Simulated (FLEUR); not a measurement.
## Sn2Pt: 5 runs along one coordinate

System: Sn2Pt (Fm-3m, 3 atoms in the cell).
Method: Kohn-Sham DFT of a periodic cell, LDA, all-electron, no spin polarisation (FLEUR MaX-R8.1 (later development tree)).

The 5 runs differ only in the geometry, by an even scaling of the cell at fixed fractional positions. The structure derives from an entry of the Crystallography Open Database.

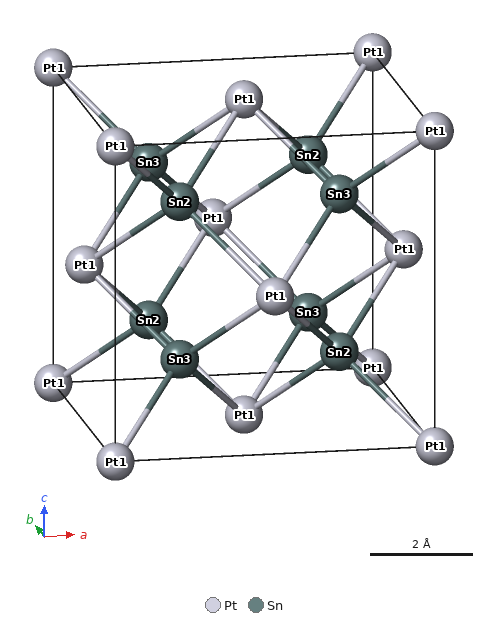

Figure 1. The structure of run 3 (ball-and-stick view of the cell 4 times as large as that of the calculation, set on its symmetry axes, seen slightly off an axis; atoms are numbered from 1 in the order of the input). An atom can appear more than once, as a periodic image.

**Input of run 3**
```
<?xml version="1.0" encoding="UTF-8" standalone="no"?>
<fleurInput fleurInputVersion="0.39">
   <comment>
      Sn2Pt                                                                                               
   </comment>
   <calculationSetup>
      <cutoffs Kmax="4.62" Gmax="14.3" GmaxXC="14.3" numbands="0"/>
      <scfLoop itmax="60" minDistance="0.00001" maxIterBroyd="15" imix="Anderson" alpha="0.05" precondParam="0.0" spinf="2.0" sdNocoIR="T"/>
      <coreElectrons ctail="T" frcor="F" kcrel="0" coretail_lmax="0"/>
      <xcFunctional name="vwn" relativisticCorrections="F"/>
      <magnetism jspins="1"/>
      <soc l_soc="F" theta="0.0" phi="0.0" spav="F"/>
      <expertModes spex="0" secvar="F"/>
      <geometryOptimization l_f="F" forcealpha="1.0" forcemix="BFGS" epsdisp="0.00001" epsforce="0.00001"/>
      <ldaU l_linMix="F" mixParam="0.05" spinf="1.0"/>
   </calculationSetup>
   <cell>
      <bzIntegration valenceElectrons="62.0" mode="hist" fermiSmearingEnergy="0.00183747">
         <kPointListSelection listName="default-1"/>
         <!-- k-points included here -->
         <xi:include xmlns:xi="http://www.w3.org/2001/XInclude" href="kpts.xml"> </xi:include>
      </bzIntegration>
      <!-- symmetry operations included here -->
      <xi:include xmlns:xi="http://www.w3.org/2001/XInclude" href="sym.xml"> </xi:include>
      <bulkLattice scale="1.0000000000">
         <bravaisMatrix>
            <row-1>    0.0000000000000000     6.0707451752774997     6.0707451752774997</row-1>
            <row-2>    6.0707451752774997     0.0000000000000000     6.0707451752774997</row-2>
            <row-3>    6.0707451752774997     6.0707451752774997     0.0000000000000000</row-3>
         </bravaisMatrix>
      </bulkLattice>
   </cell>
   <atomSpecies>
      <species name="Platinum (Pt)" element="Pt" atomicNumber="78">
         <mtSphere radius="2.6" gridPoints="879" logIncrement="0.015"/>
         <atomicCutoffs lmax="10" lnonsphr="10"/>
         <electronConfig flipSpins="F">
            <coreConfig>(1s1/2) (2s1/2) (2p1/2) (2p3/2) (3s1/2) (3p1/2) (3p3/2) (4s1/2) (3d3/2) (3d5/2) (4p1/2) (4p3/2) (4d3/2) (4d5/2) (4f5/2) (4f7/2)</coreConfig>
            <valenceConfig>(5s1/2) (5p1/2) (5p3/2) (6s1/2) (5d3/2) (5d5/2)</valenceConfig>
            <stateOccupation state="(6s1/2)" spinUp="0.500000" spinDown="0.500000"/>
            <stateOccupation state="(5d3/2)" spinUp="1.800000" spinDown="1.800000"/>
            <stateOccupation state="(5d5/2)" spinUp="2.700000" spinDown="2.700000"/>
         </electronConfig>
         <energyParameters s="6" p="6" d="5" f="5"/>
         <lo type="SCLO" l="0" n="5" eDeriv="0"/>
         <lo type="SCLO" l="1" n="5" eDeriv="0"/>
         <lo type="SCLO" l="1" n="5" eDeriv="1"/>
         <lo type="SCLO" l="2" n="5" eDeriv="2"/>
         <lo type="SCLO" l="3" n="5" eDeriv="2"/>
      </species>
      <species name="Tin (Sn)" element="Sn" atomicNumber="50">
         <mtSphere radius="2.12" gridPoints="725" logIncrement="0.018"/>
         <atomicCutoffs lmax="9" lnonsphr="9"/>
         <electronConfig flipSpins="F">
            <coreConfig>(1s1/2) (2s1/2) (2p1/2) (2p3/2) (3s1/2) (3p1/2) (3p3/2) (3d3/2) (3d5/2)</coreConfig>
            <valenceConfig>(4s1/2) (4p1/2) (4p3/2) (5s1/2) (4d3/2) (4d5/2) (5p1/2) (5p3/2)</valenceConfig>
            <stateOccupation state="(5p1/2)" spinUp="0.333333" spinDown="0.333333"/>
            <stateOccupation state="(5p3/2)" spinUp="0.666667" spinDown="0.666667"/>
         </electronConfig>
         <energyParameters s="5" p="5" d="4" f="4"/>
         <lo type="SCLO" l="0" n="4" eDeriv="0"/>
         <lo type="SCLO" l="1" n="4" eDeriv="0"/>
         <lo type="SCLO" l="1" n="4" eDeriv="1"/>
         <lo type="SCLO" l="2" n="4" eDeriv="2"/>
         <lo type="SCLO" l="3" n="4" eDeriv="2"/>
      </species>
   </atomSpecies>
   <atomGroups>
      <atomGroup species="Platinum (Pt)">
         <relPos label="                   1">.0000000000 .0000000000 .0000000000</relPos>
         <force calculate="T" relaxXYZ="TTT"/>
      </atomGroup>
      <atomGroup species="Tin (Sn)">
         <relPos label="                   2">-1.000/4.000 -1.000/4.000 -1.000/4.000</relPos>
         <relPos label="                   3">1.000/4.000 1.000/4.000 1.000/4.000</relPos>
         <force calculate="T" relaxXYZ="TTT"/>
      </atomGroup>
   </atomGroups>
   <output dos="F" band="F" slice="F">
      <checks vchk="F" cdinf="F"/>
      <bandDOS minEnergy="-.5*Htr" maxEnergy="0.5*Htr" sigma="0.015" storeEVData="T"/>
      <vacuumDOS vacdos="F" integ="F" star="F" nstars="0" locx1="0.0" locy1="0.0" locx2="0.0" locy2="0.0" nstm="0" tworkf="0.0"/>
      <unfoldingBand unfoldBand="F" supercellX="1" supercellY="1" supercellZ="1"/>
      <plotting iplot="0" polar="F">
         <plot TwoD="T" vec1="  1.0  0.0  0.0" vec2="  0.0  1.0  0.0" vec3="  0.0  0.0  1.0" zero="  0.0  0.0  0.0" file="plot"/>
      </plotting>
      <chargeDensitySlicing numkpt="0" minEigenval="0.0" maxEigenval="0.0" nnne="0" pallst="F"/>
      <specialOutput eonly="F"/>
      <moessbauerParams electricFieldGradient="T" isomerShift="T" coreHyperfine="T" valenceHyperfine="T"/>
      <magneticCircularDichroism mcd="F" energyLo="-10.0" energyUp="0.0"/>
   </output>
  <!-- We include the file relax.xml here to enable relaxations (see documentation) -->
  <xi:include xmlns:xi="http://www.w3.org/2001/XInclude" href="relax.xml"> <xi:fallback/> </xi:include>
</fleurInput>
```

Command:
```bash
inpgen -f crystal.txt -profile fastHighL; fleur_MPI
```

Lattice vectors (Å) and fractional positions of run 3:
```
   0.000000    3.212500    3.212500
   3.212500    0.000000    3.212500
   3.212500    3.212500    0.000000
Pt  0.000000  0.000000  0.000000
Sn  0.750000  0.750000  0.750000
Sn  0.250000  0.250000  0.250000
```

Run 2 has the same physical settings and fractional positions; its lattice vectors (Å) are:
```
   0.000000    3.169083    3.169083
   3.169083    0.000000    3.169083
   3.169083    3.169083    0.000000
```

**Results, with one run withheld**

```csv
run,volume per atom (Å³),"free energy per atom, from the lowest run given (meV)"
1,20.776,23.91
2,21.218,?
3,22.102,0.00
4,22.986,16.69
5,23.428,32.65
```

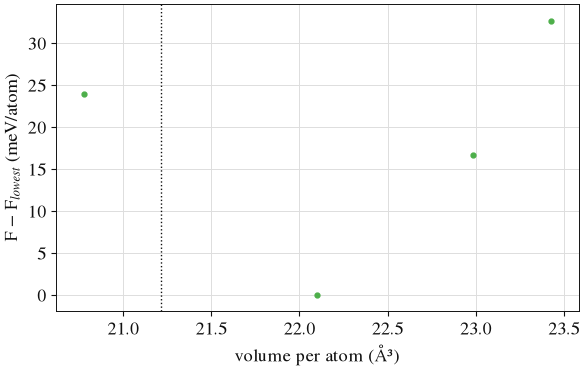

Figure 2. Free energy per atom of the runs given; the dotted line marks run 2.

What should run 2 give?

A quadratic polynomial in V^(−2/3) (the Birch–Murnaghan form), fitted to the 4 runs given, misses them by at most 0.13 meV per atom. With x = V^(−2/3) − 0.12628 Å⁻², it reads F = 1.586 − 2953.1 x + 1.1005e+06 x² (meV per atom). At run 2 it gives 8.57 meV per atom, and the run itself gives 8.15. The fit has its minimum at 21.934 Å³ per atom, where V d²F/dV² gives 116 GPa: the bulk modulus at this level, since symmetry fixes the shape and the positions.

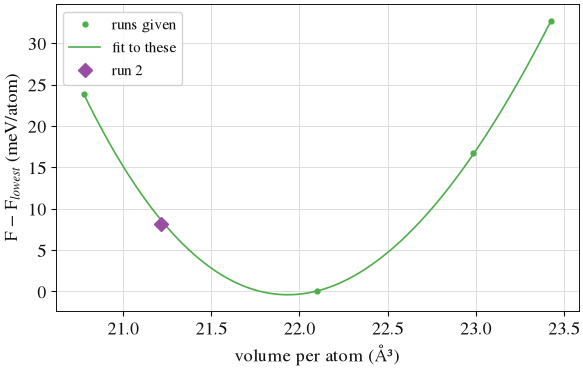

Figure 3. The fit and the withheld run.

**Output (run 2)**
```
Welcome to FLEUR        (www.flapw.de)
      MaX-Release 8.1          (www.max-centre.eu)

 ========== k-point set info ==========
 Selected k-point list: default-1
 k-point list type: mesh
 7 x 7 x 7
 Number of k points: 20

 ------------Calculation Setup---------------------------
 Number of MPI-tasks      :            1
 Number of PE/node        :            1
 Number of OMP-threads    :            1
 Most efficient MPI parallelization for:
           1           2           4           5          10          20
 Additional eigenvalue parallelization possible
 Number of basis functions:          830
 Approximate size of matrices (H+S) per k-point:         0.010 GB
 --------------------------------------------------------

 Iteration:     1   Distance:      10.60303985 me/bohr^3

 Iteration:     2   Distance:       9.36404353 me/bohr^3

 Iteration:     3   Distance:       4.79502714 me/bohr^3

 Iteration:     4   Distance:       2.29382954 me/bohr^3

 Iteration:     5   Distance:       1.62843451 me/bohr^3

 Iteration:     6   Distance:       0.42319994 me/bohr^3

 Iteration:     7   Distance:       0.35251894 me/bohr^3

 Iteration:     8   Distance:       0.04637803 me/bohr^3

 Iteration:     9   Distance:       0.03237179 me/bohr^3

 Iteration:    10   Distance:       0.01686135 me/bohr^3

 Iteration:    11   Distance:       0.00178373 me/bohr^3

 Iteration:    12   Distance:       0.00105106 me/bohr^3

 Iteration:    13   Distance:       0.00030888 me/bohr^3

 Iteration:    14   Distance:       0.00008544 me/bohr^3

 Iteration:    15   Distance:       0.00005171 me/bohr^3

 Iteration:    16   Distance:       0.00004136 me/bohr^3

 Iteration:    17   Distance:       0.00001837 me/bohr^3

 Iteration:    18   Distance:       0.00000793 me/bohr^3

 ********************************************************************
 Run finished successfully
 Stop message:
   all done
 ********************************************************************
```

Notes: Spin–orbit coupling is left out, which matters for Pt.

Time and hardware: 5 timed runs behind this (LDA equation of state; inputs of 3 atoms) needed 90 s to 2.1 min of wall time each (median 1.7 min), on one thread of Intel Xeon Platinum 8375C (Ice Lake). The hosts were shared with other jobs.
